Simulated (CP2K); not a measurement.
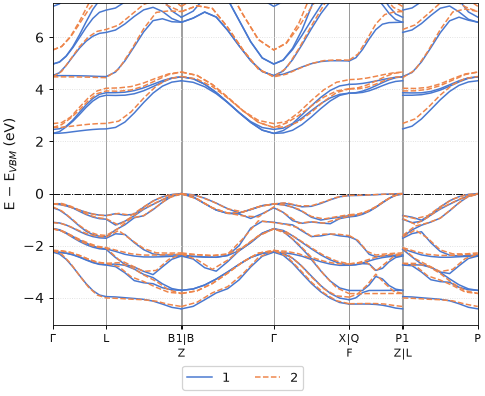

Band structures of BaTiO3, space group R3m (No. 160), 5 atoms in the primitive cell (a = 5.655 Å, c = 6.955 Å (hexagonal axes)), by two methods on the same cell. Each is counted from its own valence-band top.

Which curve is which? The methods: TB-mBJ, LDA.

Answer. 1 is LDA; 2 is TB-mBJ. LDA gives a gap of 2.31 eV along the path and TB-mBJ gives a gap of 2.54 eV along the path.

Settings. LDA: GTH_POTENTIALS Ba GTH-PADE-q10, Ti GTH-PADE-q12, O GTH-PADE-q6; TZVP-MOLOPT-PBE-GTH basis, no spin polarisation, no spin-orbit coupling, 7×7×7 k mesh, Fermi-Dirac smearing of 0.05 eV (CP2K 2026.2). TB-mBJ: POTENTIAL_UZH Ba GTH-PBE-q10, Ti GTH-PBE-q12, O GTH-PBE-q6; TZVP-MOLOPT-PBE-GTH basis, no spin polarisation, no spin-orbit coupling, 7×7×7 k mesh, Fermi-Dirac smearing of 0.026 eV (CP2K 2026.2).

In reduced coordinates of the cell that was run, L is (0.5, 0, 0), B1 is (0.5, 0.497, −0.497), B is (0.503, 0.5, 0.497), Z is (0.5, 0.5, 0.5), X is (0.499, 0, −0.499), Q is (0.501, 0.499, 0), F is (0.5, 0.5, 0), P1 is (0.501, 0.501, 0.497) and P is (0.503, 0.499, 0.499). Bands are joined in order of energy. The basis of atomic orbitals isn't converged, which shifts gaps and empty levels. LDA, GGA and most meta-GGA functionals understate gaps. TB-mBJ: this is a model potential without an energy functional, so only levels have meaning. TB-mBJ: the potentials were made for another functional. TB-mBJ: with pseudopotentials the parameter c of TB-mBJ lacks the core density, which can leave the gap too small. The cell is at −5 GPa in LDA.

Wall-clock times with 5 atoms in the input: LDA band structure, 1.7 min on 3 MPI ranks of Arm Neoverse V2; TB-mBJ band structure, 10 min on 4 MPI ranks of Intel Xeon Platinum 8488C (Sapphire Rapids). Launch command of the longer: `OMP_NUM_THREADS=1 mpirun -n 4 cp2k.psmp -i batio3_bands.inp -o batio3_bands.out`. The times give a sense of scale, and aren't a controlled comparison. The hosts were shared with other jobs.
